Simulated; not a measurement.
# Run report: Ru, phonon calculation

Ru (P6₃/mmc, 2 atoms in the cell), computed with DFT PBEsol, scalar-relativistic, plane waves, PAW, no spin polarisation.

The structure derives from an entry of the Crystallography Open Database. It belongs to a series of runs on one base structure; here: zone-centre phonons at 8 GPa. Figures and captions count atoms from 1; the log counts them from 0 in places.

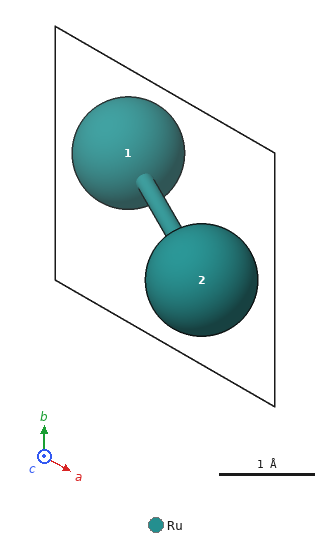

Fig. 1: The input geometry (ball-and-stick view of the cell of the calculation, along the c axis; atoms are numbered from 1 in the order of the input). Near neighbours in the crystal (not all of them lie inside the picture): Ru has 12 Ru at 2.61 to 2.67 Å.

**Input file**
```yaml
crystal:
  lattice:
    - [2.6710887626, 0.0, 0.0]
    - [-1.3355443813, 2.3132307242, 0.0]
    - [0.0, 0.0, 4.2232267454]
  atoms:
    - { symbol: Ru, position: [0.3333333333, 0.6666666667, 0.25] }
    - { symbol: Ru, position: [0.6666666667, 0.3333333333, 0.75] }
basis:
  ecutwfc: 420
kpoints:
  mp_grid: { grid: [18, 18, 10] }
hamiltonian:
  xc: pbesol
scf:
  occupations: { method: fermi_dirac, width: 0.15 }
output:
  eigenvalues: true
phonons:
  method: dfpt
  eigenvectors: true
```

Launched with:
```bash
dft run input.yaml --threads 1 --pin off --max-ram 3072MiB --backend cpu --events-out ev --progress --plain --runs-dir out
```

**Log**
```
band count auto-derived: 21 (N_el = 32.0; filled up to band 16; 20 by the electrons, moments and atoms)
zone centre: on kpoints.mp_grid the ground state, and the responses unless they are solved on pairs of k-points, stand on 546 of the mesh's 3240 k-points, reduced under 4 symmetry operations, with k and −k counted as one. Each operation leaves every solved displacement unchanged or reverses it
Engine: dft, x86_64-unknown-linux-gnu
Pseudopotentials: kind: paw
Pseudopotential: Ru, paw, valence charge 16, recommended cutoff 420 eV (normal), Ru.paw
Functional definition: PBEsol
  exchange = pbesol_x
  correlation = pbesol_c
Crystal: 2 atoms, lattice volume = 26.095 Å³
Basis set: ecut = 420 eV, 537 PW (Γ), exchange–correlation on 36×36×60 points (8 copies of the dense FFT grid, shifted against one another)
Bands: 21, of which v1, the nominal top of the filled ones, is band 16 counted from 1 (15 counted from 0)
Symmetry: 24 space group operations
k-points: 546 of 3240 (irreducible under 4 space group operations, time reversal used)
Non-local potential: Ru, projectors of the file, l = 0: 3, l = 1: 2, l = 2: 2, l = 3: 1
PAW form: soft (Blöchl's): semilocal exchange-correlation on the pseudo side does not see the compensation charge
PAW frozen core: Ru, regenerated for the run's functional, and the local potential with it (the file was generated under x = pbe(κ = 0.804, μ = 0.2195149727645171), c = pbe(β = 0.06672455060314922))
PAW one-centre angular grid: Ru, 590 points (default); XC on 64 Gauss nodes
Initial density: superposition of atomic densities (neutral atoms: chi_scale 0, normalization atom), corrected by the library's trained network
Initial wavefunctions: pseudopotential atomic-orbital guess
Functional: x = pbesol(κ = 0.804, μ = 0.12345679012345678), c = pbesol(β = 0.046)
SCF iter   1: F=—  HF=-11633.057447 eV  |F-HF|=—  |Δ(HF+E_count)|=         —  Δρ=1.08e-2  dr2=1.82e-2  ethr=1.77e-3  ⟨swp⟩=5.0  Hψ=47714  notcnv=0
preconditioner: auto → none  [metal: Δε(μ)=0.011 eV  Ē_g=8.042 eV  σ=0.150 eV  W_gap=0.02  n_scr=8 (ndim 8)  ℏωp=29.1 eV  f_vac=0.000  D(μ)=1.55/eV (n_scr^D=22)  sad-step TF]
SCF iter   2: F=—  HF=-11633.054231 eV  |F-HF|=—  |Δ(HF+E_count)|=   3.22e-3  Δρ=5.60e-3  dr2=4.61e-3  ethr=5.70e-5  ⟨swp⟩=2.3  Hψ=18844  notcnv=0
SCF iter   3: F=—  HF=-11633.053411 eV  |F-HF|=—  |Δ(HF+E_count)|=   8.19e-4  Δρ=3.98e-4  dr2=1.44e-5  ethr=1.44e-5  ⟨swp⟩=2.0  Hψ=15913  notcnv=0
SCF iter   4: F=—  HF=-11633.053424 eV  |F-HF|=—  |Δ(HF+E_count)|=   1.28e-5  Δρ=8.02e-5  dr2=1.25e-6  ethr=4.50e-8  ⟨swp⟩=2.0  Hψ=20396  notcnv=0
SCF iter   5: F=—  HF=-11633.053424 eV  |F-HF|=—  |Δ(HF+E_count)|=   2.61e-7  Δρ=1.47e-5  dr2=2.43e-8  ethr=3.90e-9  ⟨swp⟩=2.5  Hψ=19819  notcnv=0
SCF iter   6: F=—  HF=-11633.053424 eV  |F-HF|=—  |Δ(HF+E_count)|=   9.61e-9  Δρ=3.43e-6  dr2=1.44e-9  ethr=7.60e-11  ⟨swp⟩=2.3  Hψ=20147  notcnv=0
SCF iter   7: F=—  HF=-11633.053424 eV  |F-HF|=—  |Δ(HF+E_count)|=  2.89e-10  Δρ=5.04e-7  dr2=2.89e-11  ethr=4.48e-12  ⟨swp⟩=2.8  Hψ=20754  notcnv=0
SCF iter   8: F=-11633.053424 eV  HF=-11633.053424 eV  |F-HF|=0.00e0  |Δ(HF+E_count)|=  7.28e-12  Δρ=3.74e-8  dr2=1.52e-13  ethr=1.00e-12  ⟨swp⟩=5.0  Hψ=45176  notcnv=0
SCF 1 converged in 8 iterations: F = -11633.053424 eV  dr2 = 1.52e-13
  greatest PAW one-centre occupation: 0.998 electrons in one spin orbital (limit 2), on the Ru atom at site 1 (counted from 0), in its partial waves of l = 0
```

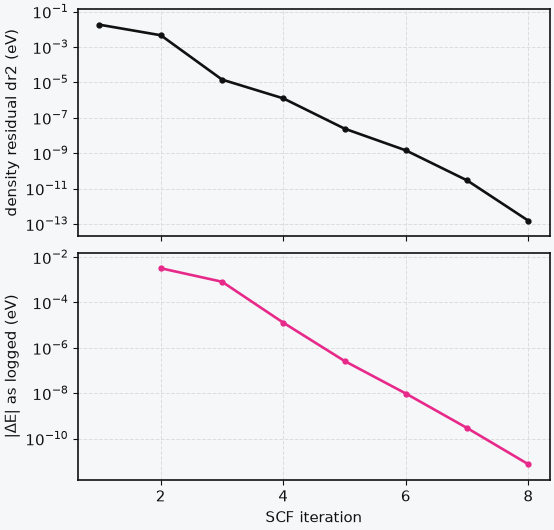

Fig. 2: Convergence of the self-consistent field: density residual dr2 and size of the energy change against the SCF iteration. The residual falls at every step.

```
DFPT response loops at Γ: preconditioner auto → Kerker (q_TF=auto, 2.823 Å⁻¹) (partly filled bands, converged f_vac=0.000); β = 1.00, the filter's whole step (`scf.mixing.beta` (0.50) is not read by the response loops under this deck's `scf.mixing.preconditioner`; to damp them name `kerker` or `kerker_dos`, under which they read `scf.mixing.beta`, and type it under 1.00, their step now; both keys bind the ground state too); Broyden in place of MSR1
SCF converged after 8 iterations
Free energy (F): -11633.053424 eV
Harris-Foulkes:  -11633.053424 eV  (|F-HF|=0.00e0)
Internal energy: -11632.937088 eV  (E = F + TS)
E sigma→0 (E₀):  -11632.995256 eV
Entropy (-TS):   -0.116336 eV (-58.168 meV/atom)
Fermi energy:    24.560389 eV
--- Per-component energies (eV) ---
  E_band       = -76.420043
  E_kinetic    = 1031.543657
  E_local      = -2433.628881  (includes V_loc(G=0)·N_el)
  E_nonlocal   = 689.626599
  E_hartree    = 780.109004
  E_xc         = -380.384683
  E_vxc        = -479.276491  (∫ρ·V_xc dr)
  E_paw        = -6798.963835  (= ΣΔE_a)
  E_vpaw       = -444.902513  (= ΣTr[D̂ρ^β])
  E_aug_tail   = -0.000438  (compensation charges beyond the density's cutoff)
  E_ewald      = -4521.745103
  E_core_change = 0.506592  (= ΣΔE_core)
  E_smearing   = -0.116336  (= −TS)
  E_closure    = 0.000000  (closes the sum)
  Σ components = -11633.053424   (vs F -11633.053424, Δ=0.00e0)
--- Band table (eV; the first three rows and the last of 546) ---
  k-point 0: bands = ["-48.5995", "-48.3549", "-19.1906", "-18.1173", "-18.1173", "-17.9227", "-17.9227", "-17.8740", "16.2517", "17.9836", "21.7752", "21.7752", "21.9764", "22.5103", "22.5103", "23.0657", "23.0657", "25.8171", "25.8171", "25.8412", "35.3186"]
  k-point 1: bands = ["-48.5936", "-48.3610", "-19.1599", "-18.1125", "-18.1125", "-17.9275", "-17.9275", "-17.9079", "16.3691", "18.0248", "21.7020", "21.7020", "21.9161", "22.4383", "22.4383", "23.2338", "23.2338", "25.4563", "25.8268", "25.8268", "35.8168"]
  k-point 2: bands = ["-48.5766", "-48.3787", "-19.0705", "-18.0988", "-18.0988", "-18.0060", "-17.9415", "-17.9415", "16.7070", "18.1364", "21.5734", "21.5734", "21.7560", "22.2509", "22.2509", "23.6378", "23.6378", "24.5145", "25.8224", "25.8224", "37.0920"]
  k-point 545: bands = ["-48.3517", "-48.3517", "-18.9419", "-18.9419", "-18.4531", "-18.4531", "-18.1157", "-18.1157", "19.0132", "19.0132", "20.5837", "20.5837", "21.7513", "21.7513", "23.1209", "23.1209", "26.3177", "26.3177", "29.8418", "29.8418", "37.5694"]
--- Phonons (Γ-DFPT): 2 representative perturbations + reference, on 546 of 3240 k-points (Σ response iterations 7) ---
  k mesh reduced under 4 symmetry operations, with k and −k counted as one. Each operation leaves every solved displacement unchanged or reverses it
  ASR residual: 1.440e-3 → 0.000e0 eV/Å²; symmetrization residual: 3.428e-13 eV/Å²
  ASR residual per site (eV/Å²): 1.44e-3 1.44e-3
  Γ frequencies (cm⁻¹): 0.00 0.00 0.00 206.25 206.25 277.90
  non-analytic LO–TO correction: not included (Born effective charges unavailable; polar crystals: no LO–TO splitting at Γ)
```

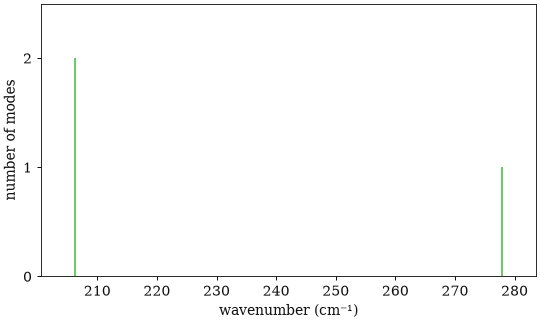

Fig. 3: Optical phonons at the zone centre (no LO–TO term); neighbouring modes closer than 3 cm⁻¹ are counted in one stick. 3 modes from 206 to 278 cm⁻¹, none imaginary.

**Results in brief**

- outcome: converged
- space group (tolerance 0.01 Å): P6₃/mmc (194)
- electrons treated: 32
- free energy: −11633.0534 eV
- Fermi energy: 24.560 eV
- gap on the k-point mesh: none (metallic)
- hardware: 1 thread of AMD EPYC (Zen 5), 32 GiB of memory available, shared host
- wall time: 25 s
- peak memory: 1.1 GiB

**Remarks**

Results are sensitive to the k-point mesh.
